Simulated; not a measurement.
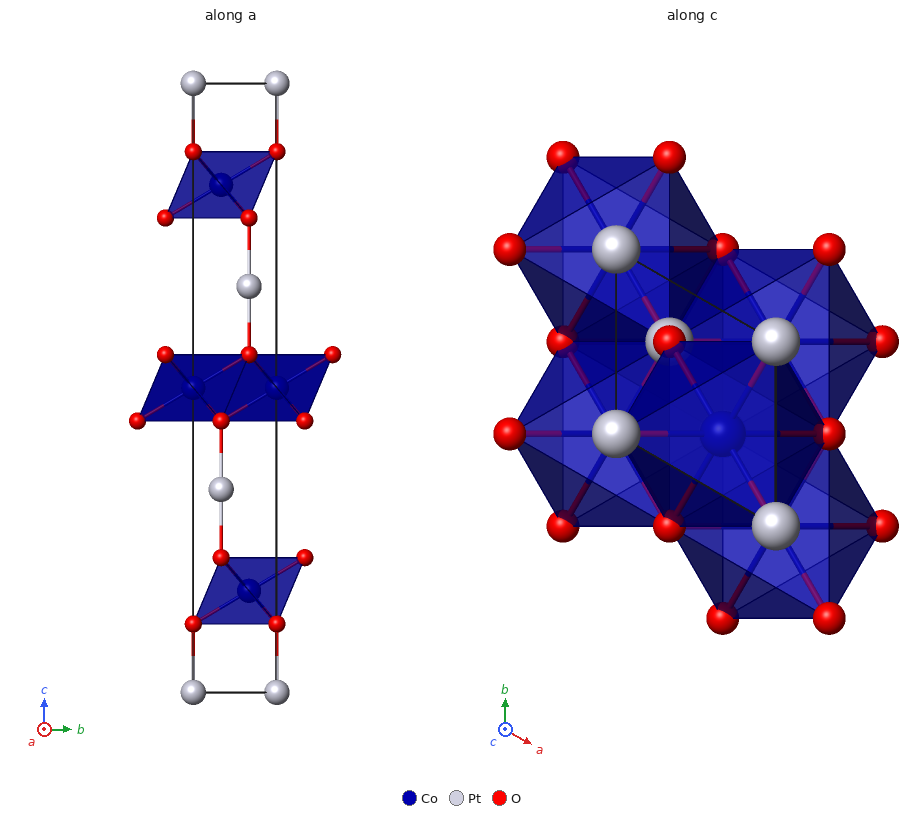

Crystal structure, polyhedral style, seen along the a axis and along the c axis. The outline marks the conventional unit cell. Some atoms of the next cells are drawn as well.

CoPtO$_{2}$, space group R-3m (No. 166), a = 2.82 Å, b = 2.82 Å, c = 17.82 Å, α = 90.00°, β = 90.00°, γ = 120.00°.

Theory: DFT PBE+U, scalar-relativistic, plane waves, PAW. Numerical settings: 420 eV cutoff, k-points about 0.14 Å⁻¹ apart, Gaussian smearing of 0.1 eV, U_eff = 3.32 eV on Co d, no spin polarisation (a spin-restricted run, not always the ground state).

Predict the gap.

Answer. A metal: bands cross the Fermi level.

What pressure does the calculation give for this cell?

Answer. The computed pressure is 6.8 GPa (compressed: it would expand). The stress isn't hydrostatic: its largest component is 7.4 GPa in size.

Origin of the cell: a structure listed in the Materials Project. Earlier steps of the study may have refined or changed the cell and positions. The program was used for an electronic-structure calculation on it.

At this level of theory the cell isn't at rest (compressed, at 7 GPa), so its distances can differ from those at equilibrium, the more so the softer the solid.

Run time: the PBE+U single point behind this (4 atoms in its input) took 65 s on one thread of Intel Xeon Platinum 8375C (Ice Lake), with a peak memory of 1.2 GiB. Launch command: `dft run input.yaml --threads 1 --pin off --max-ram 2560MiB --backend cpu --events-out ev --progress --plain --runs-dir out`. The host was shared with other jobs. The program was a development build.
